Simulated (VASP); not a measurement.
System: CdI2-type HfS₂, space group P-3m1, 3 atoms in the cell.

Space group P-3m1 (No. 164). a = 3.645 Å, b = 3.645 Å, c = 5.752 Å, α = 90.00°, β = 90.00°, γ = 120.00°
```json
{"atom": "Hf", "site": "1a", "symmetry": "-3m.", "x": "0.0000", "y": "0.0000", "z": "0.0000"}
{"atom": "S", "site": "2d", "symmetry": "3m.", "x": "0.6667", "y": "0.3333", "z": "0.7527"}
```

Computed with VASP: PBE with D3(BJ) dispersion, VASP PAW PBE potentials, release 64 (Hf_pv, S), no spin polarisation, no spin-orbit coupling, 3×3×2 k mesh, 520 eV cutoff, Gaussian smearing of 0.02 eV.

What will the band structure look like? The path is Γ–M–K–Γ–A–L–H–A|L–M|K–H.

A semiconductor. The gap along this path is 0.93 eV and indirect, from the valence-band top at Γ to the conduction-band bottom at L; the smallest direct gap is 1.75 eV, at Γ. The top valence level at Γ is a single band, not degenerate (spin aside). The top valence band spans 2.1 eV and the lowest conduction band 1.6 eV. The direct gaps are 4.00 eV at K, 1.88 eV at L and 1.75 eV at Γ.

The k mesh is coarse (spacing up to 0.66 Å⁻¹), so the values aren't converged. Spin-orbit coupling is left out, which matters for Hf. LDA, GGA and most meta-GGA functionals understate gaps. The cell was derived from a database entry in an earlier step, so it needn't be the measured one.

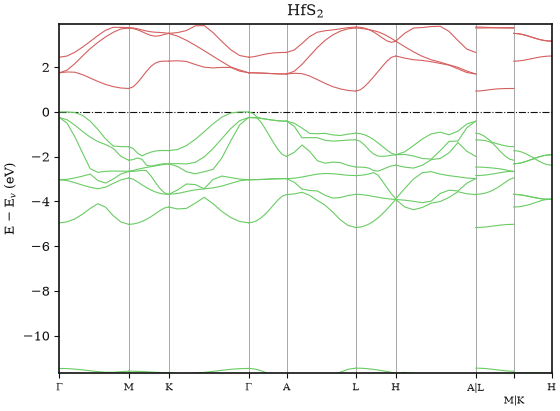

Band structure. Energies are counted from the top of the valence band.

The PBE+D3(BJ) band structure behind this (3 atoms in its input) took 36 s of wall time on one MPI rank of Intel Xeon Platinum 8488C (Sapphire Rapids). Launch command: `mpirun -np 1 vasp_std > vasp.out`. The host was shared with other jobs.
